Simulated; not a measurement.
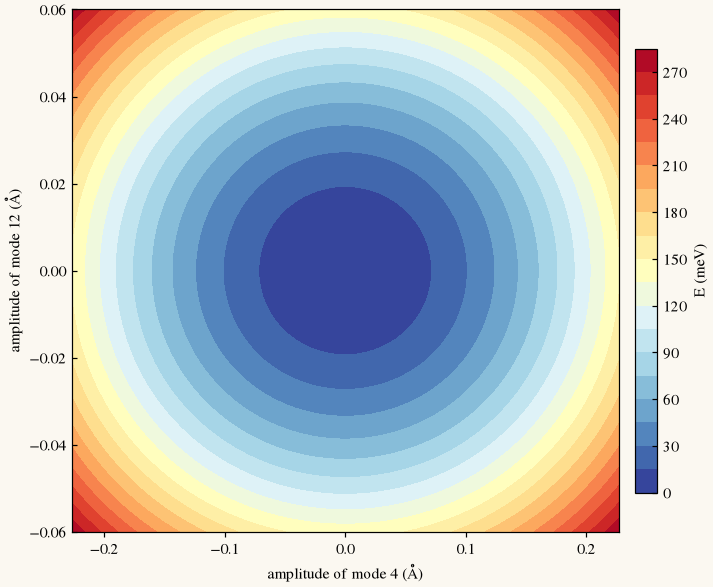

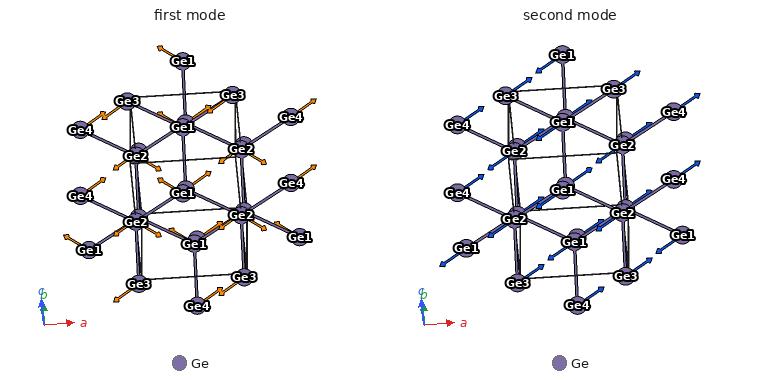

Energy landscape of Ge (Fd-3m, No. 227; 4 atoms in the cell). The energy is mapped over two normal modes frozen in (zone-centre modes of the 4-atom cell of this scan, which folds in the wave vector (0, 1/2, 1/2) of the primitive cell). First axis: amplitude of mode 4 (74 cm⁻¹), largest displacement. Second axis: amplitude of mode 12 (274 cm⁻¹), largest displacement. Nothing is relaxed (the cell and all other modes fixed). Grid: 7 × 7 points; 16 points were computed and 33 follow by symmetry. Points are written as (first, second). All energies are given in meV per cell relative to the lowest grid point. Method: DFT PBE, scalar-relativistic, plane waves, PAW. Settings: cutoff 420 eV, k-mesh 12×12×8 in the order of the run's cell vectors, gaussian smearing 0.15 eV, no spin polarisation.

In the figure: filled contours. Between grid points the surface is interpolated. The second picture is the structure at the lowest point

> Where are the wells?

The lowest grid point is at (0.000 Å, 0.00 Å). No other kind of well shows on this grid. The highest grid point, (−0.227 Å, −0.06 Å), lies 283 meV above the lowest.

Each point was launched as `dft run input.yaml --threads 2 --pin off --max-ram 4096MiB --backend cpu --events-out ev --progress --plain --runs-dir out`. Time for the 16 points that were run: 37 min on 2 threads of Arm Neoverse N1 (shared host).

PAW datasets: the set soft_1.
